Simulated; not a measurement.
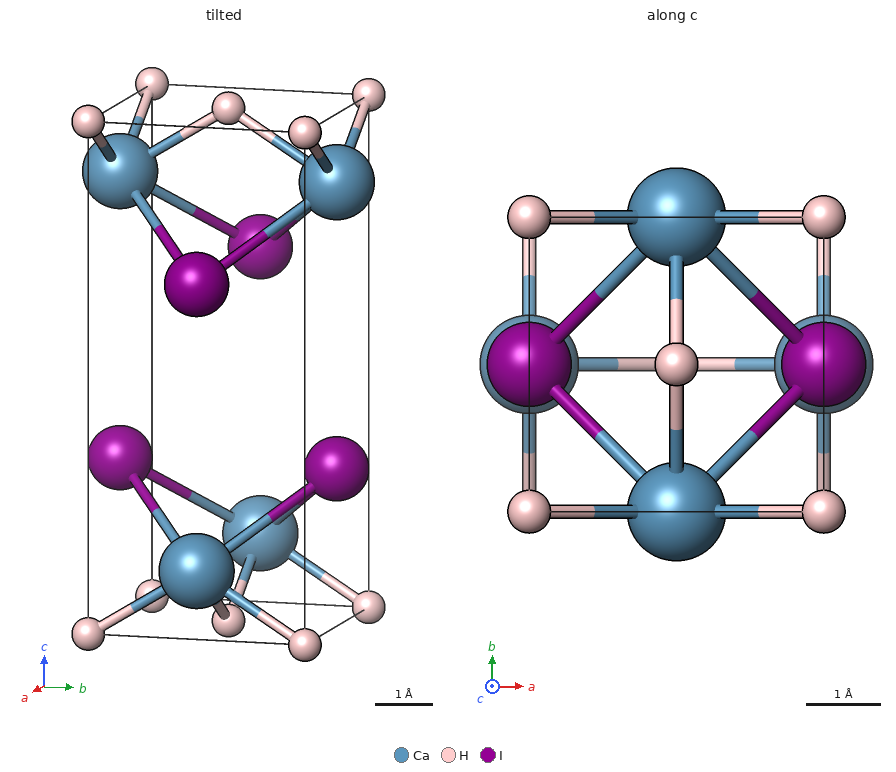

A ball-and-stick rendering, viewed slightly off an axis and along the c axis. The edges of the conventional unit cell are marked.

CaHI, PbFCl type, space group P4/nmm (No. 129), a = 4.002 Å, b = 4.002 Å, c = 9.219 Å, α = 90.00°, β = 90.00°, γ = 90.00°. The structure comes from a structure based on an entry of the Crystallography Open Database. The cell was then strained or its atoms displaced on purpose. It went into a calculation with the program.

This one geometry was computed with an electronic-structure code (DFT, plane waves, PAW) at three levels of theory: HSE06, r2SCAN and PBE.

Q: How does the band gap change with the level of theory?

A: PBE: a gap of 3.45 eV, indirect; r2SCAN: a gap of 3.95 eV, indirect; HSE06: a gap of 4.42 eV, indirect.

Q: Collect the results in a table.

A:
| level | cutoff (eV) | k-mesh of the run's cell | gap (eV) | pressure (GPa) |
| --- | --- | --- | --- | --- |
| HSE06 | 420 | 4×4×2 | 4.42 | 0.2 |
| r2SCAN | 500 | 6×6×4 | 3.95 | 0.1 |
| PBE | 420 | 6×6×4 | 3.45 | 0.4 |

Gaps are taken on the k-mesh, the band path or extra points of each run.

Wall time of the runs with 6 atoms in the input: PBE single point, 2.6 s; r2SCAN single point, 5.5 s; HSE06 single point, 37 s. They ran on 4 threads of Arm Neoverse V2. This isn't a like-for-like benchmark. The hosts were shared with other jobs. The program was a development build.
